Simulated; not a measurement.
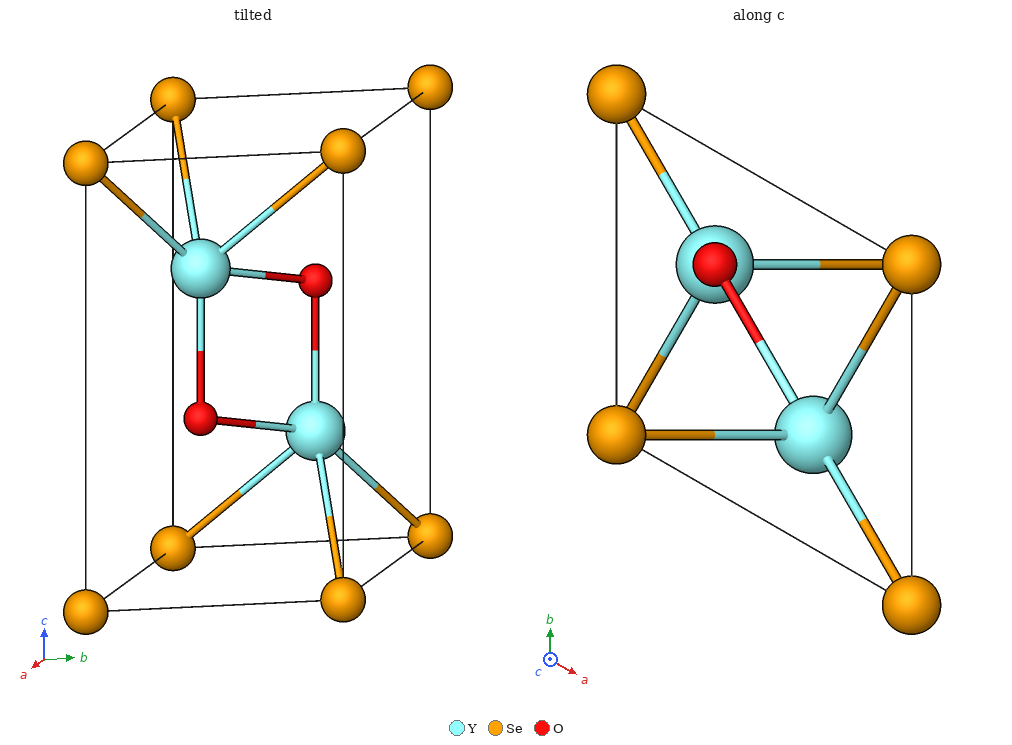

This ball-and-stick model is shown slightly off an axis and along the c axis. The wireframe shows the conventional unit cell. Cell: a = 4.022 Å, b = 4.022 Å, c = 7.139 Å, α = 90.00°, β = 90.00°, γ = 120.00°.

- The structure is one of Y₂SeO₂.
- Space group P-3m1 (No. 164), lattice primitive hexagonal.
- The structure is of the kind named La₂O₂S type.
- Counting shared atoms by their share gives 2 Y, 1 Se, 2 O, or 5 atoms.
- Each Y atom is coordinated by four O and three Se (about 2.4 Å to O, 3.1 Å to Se). The Se atoms are each bonded to six Y in a distorted octahedral arrangement at about 3.1 Å. O is linked to four Y in a distorted tetrahedral arrangement at about 2.4 Å.
- The bonds build a three-dimensional framework.

The initial geometry was a structure listed in the Materials Project. The cell was then strained or its atoms displaced on purpose. It was run through an electronic-structure code as a DFT input.

At this level of theory the cell isn't at rest (stretched, at -15 GPa and force components up to 0.8 eV/Å), so its distances can differ from those at equilibrium, the more so the softer the solid.

The PBEsol single point behind this (5 atoms in its input) needed 7.7 s of wall time on one thread (processor not recorded). The program was a development build.
